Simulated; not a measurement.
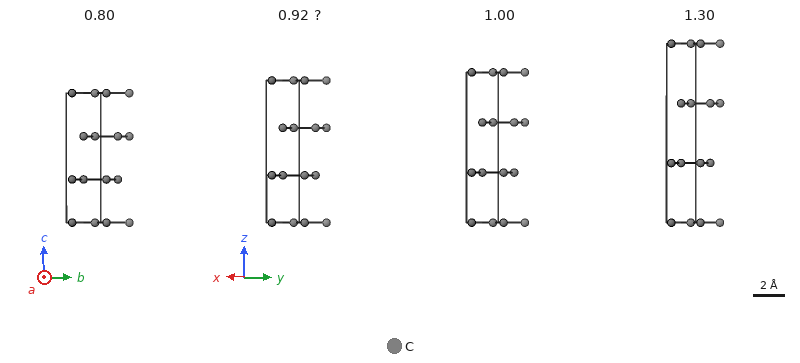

A scan of crystalline C (C2/m): the ratio of the cell's length along z to its lengths across, counted as 1 for the reference, is changed at fixed volume (a c/a path), with the atoms kept at their fractional coordinates. x, y and z are the Cartesian axes of the input. A ball-and-stick model of the conventional cell (3 times the calculation's cell), repeated 2 × 2 × 1 with one cell outlined, seen along the a axis. Lengths and directions refer to the drawn axes.

Computed with an electronic-structure code, DFT LDA, scalar-relativistic, plane waves, PAW. Set-up: plane-wave cutoff 420 eV; k-point mesh 14 × 14 × 10; occupations gaussian; smearing width 0.05 eV; no spin polarisation. Energies (free energies at the smearing named) are counted from the relaxed crystal.

| axial ratio over its reference value | E − E(ref) (meV/atom) |
| --- | --- |
| 0.80 | 380 |
| 0.85 | 206 |
| 0.92 | ? |
| 0.96 | 14 |
| 1.00 | 0 |
| 1.05 | 20 |
| 1.10 | 77 |
| 1.20 | 293 |
| 1.30 | 625 |

**Estimate the missing energy from the other rows, and compare with the calculation.**

A straight line between the two neighbours gives 84 meV/atom. A cubic through the four nearest rows (0.80, 0.85, 0.96, 1.00) gives, with Lagrange weights, (−0.1400)(380) + (0.4655)(206) + (0.9545)(14) + (−0.2800)(0) = 56 meV/atom. The calculation gives 56 meV/atom, so the cubic is right to the digits shown and the straight line 28 meV/atom too high, as the curve bends upwards here.

The whole profile:

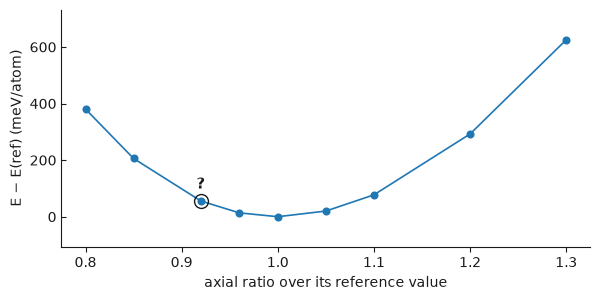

Limits of the set-up: without a dispersion correction the spacing of layers or molecules that only dispersion holds together is unreliable.

Time and hardware: 9 of the runs behind this (LDA single point; inputs of 2 atoms) needed 2 to 4.2 s of wall time each (median 2.2 s), on one thread of virtual AMD Turin (Zen 5). Launch command: `dft run input.yaml --threads 1 --pin off --max-ram 2560MiB --backend cpu --events-out ev --progress --plain --runs-dir out`. The hosts were shared, so the times are rough. The program was a development build.
